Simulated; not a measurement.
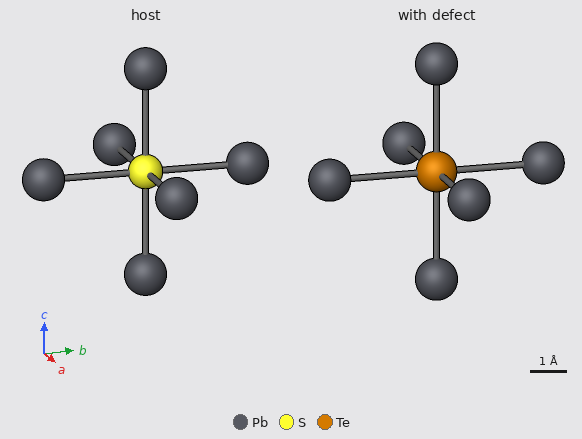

Left: perfect PbS. Right: the same region with one point defect, after relaxing the atoms in a supercell of 54 sites. A ball-and-stick model of the atoms within 3.8 Å of one point, seen slightly off an axis.

Level of theory: DFT, PBE, plane-wave PAW, default files, scalar-relativistic. Set-up: plane-wave cutoff 420 eV; k-point mesh 2 × 2 × 2; occupations fermi dirac; smearing width 0.01 eV; no spin polarisation. The axes drawn are those of the host's conventional cell.

### Which defect is it?

A sulfur atom is replaced by tellurium.

The charge state of the cell is 0.

### How does the lattice respond?

In the host the S atom has 6 Pb at 2.97 Å; the Te atom ends with 6 Pb at 3.10 Å. Of the host's atoms, a lead atom moves furthest from its site, by 0.14 Å. Relaxing the atoms from the host's sites lowers the energy by 0.43 eV.

Cost: a run of the calculation behind this (54 atoms in its input) took 2.4 min of wall time on 4 threads of Arm Neoverse V2, with a peak memory of 6.9 GiB. The machine was shared, so the time is rough. The program was a development build.
